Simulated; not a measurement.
A structure file:

```cif
data_structure
_symmetry_space_group_name_H-M 'C m c m'
_symmetry_Int_Tables_number 63
_cell_length_a 2.8252
_cell_length_b 10.4215
_cell_length_c 4.3434
_cell_angle_alpha 90.000
_cell_angle_beta 90.000
_cell_angle_gamma 90.000
_cell_volume 127.88
loop_
_atom_site_label
_atom_site_type_symbol
_atom_site_symmetry_multiplicity
_atom_site_Wyckoff_symbol
_atom_site_fract_x
_atom_site_fract_y
_atom_site_fract_z
_atom_site_occupancy
Cu1 Cu 4 c 0.50000 0.66725 0.25000 1
O1 O 4 c 0.00000 0.55149 0.25000 1
O2 O 4 c 0.00000 0.78897 0.25000 1
```

> Give a crystallographic description of this input.

The material is CuO2. It belongs to space group Cmcm (No. 63) and has a base-centred orthorhombic lattice. Cell content: 4 Cu, 8 O, that is 4 formula units. The coordination shell of Cu holds six O in a distorted octahedral arrangement at 1.86 to 2.22 Å. O takes two kinds of site: 4c with two Cu in a bent arrangement at 1.86 Å; 4c with four Cu at 1.90 to 2.22 Å. Some metal-metal contacts may not be counted. The contacts within bonding distance build CuO2 layers parallel to (010).

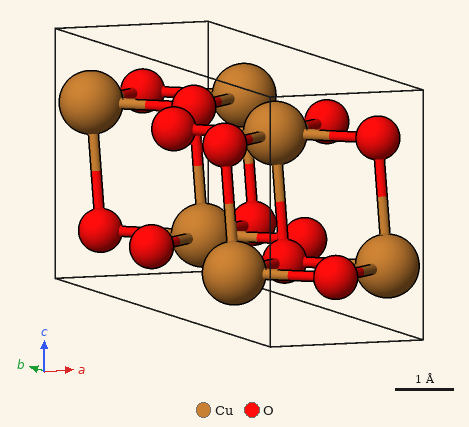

A ball-and-stick picture of a crystal structure, seen slightly off an axis. The wireframe shows the conventional unit cell.

It goes back to a structure listed in the Materials Project. Earlier steps of the study may have refined or changed the cell and positions. It was run through an electronic-structure code as a DFT input.

Timing: a run of the PBE single point behind this (6 atoms in its input) took 28 s on one thread of Arm Neoverse V1, with a peak memory of 0.42 GiB. Launch command: `dft run input.yaml --threads 1 --pin off --max-ram 2560MiB --backend cpu --events-out ev --progress --plain --runs-dir out`. The host was shared, and the program was a development build.
